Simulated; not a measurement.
System: CrAgS₂, space group R3m (No. 160).

Structure:
```xyz
4
Lattice="1.7165 0.9910 6.7781 -1.7165 0.9910 6.7781 0.0000 -1.9821 6.7781" Properties=species:S:1:pos:R:3 pbc="T T T"
Cr    0.0000    0.0000    0.0129
Ag    0.0000    0.0000    3.1516
S     0.0000    0.0000    5.5361
S     0.0000    0.0000   14.9156
```

Method: plane-wave density functional theory, PAW datasets, Gaussian smearing 0.05 eV: equation of state, the given zero-pressure cell scaled in volume with shape and atoms relaxed (as far as symmetry leaves them free). Level: revPBE with D4, collinear spin. The state reached is ferromagnetic.

| setting | value |
| --- | --- |
| exact exchange fraction | 0 |
| fraction rule | fixed |
| exchange screening | 0 1/Å |
| wave cutoff | 420 eV |
| k mesh | 8×8×8 |

V(given) is 17.30 Å³/atom.

Predict the energy above the given cell and pressure against V/V(given). The V/V(given) takes the values 0.96, 0.98, 1.00, 1.02, 1.04.

The energy above the given cell is 8.15 meV/atom at V/V(given) 0.96 and 6.95 meV/atom at 1.04; the lowest computed point is at V/V(given) 1.00 (0.00 meV/atom), and no other minimum shows among the points. The pressure falls from 3.89 GPa at V/V(given) 0.96 to −3.12 GPa at 1.04, and changes sign near 1.00. The bulk modulus is 87 GPa. The bulk modulus pressure slope is 4.39.

| V/V(given) | energy above the given cell (meV/atom) | pressure (GPa) |
| --- | --- | --- |
| 0.96 | 8.15 | 3.89 |
| 0.98 | 1.98 | 1.84 |
| 1.00 | 0.00 | 0.02 |
| 1.02 | 1.79 | −1.64 |
| 1.04 | 6.95 | −3.12 |

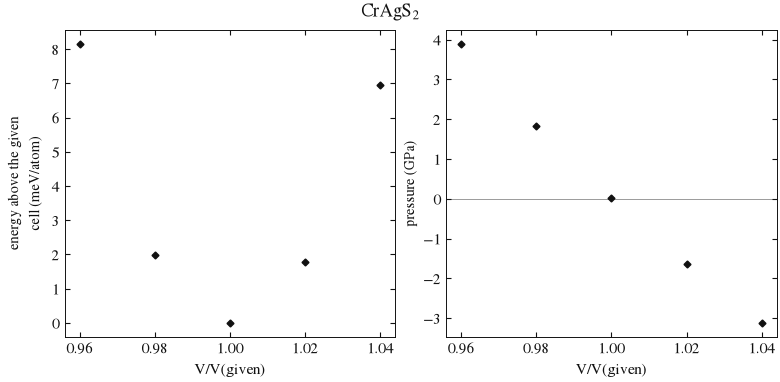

Time and hardware: 5 of the runs behind this (inputs of 4 atoms) needed 19 to 26 s of wall time each (median 23 s), on 4 threads of Arm Neoverse V2. Launch command: `dft run input.yaml --threads 4 --pin off --max-ram 8192MiB --backend cpu --events-out ev --progress --plain --runs-dir out`. The hosts were shared, so the times are rough. The program was a development build.
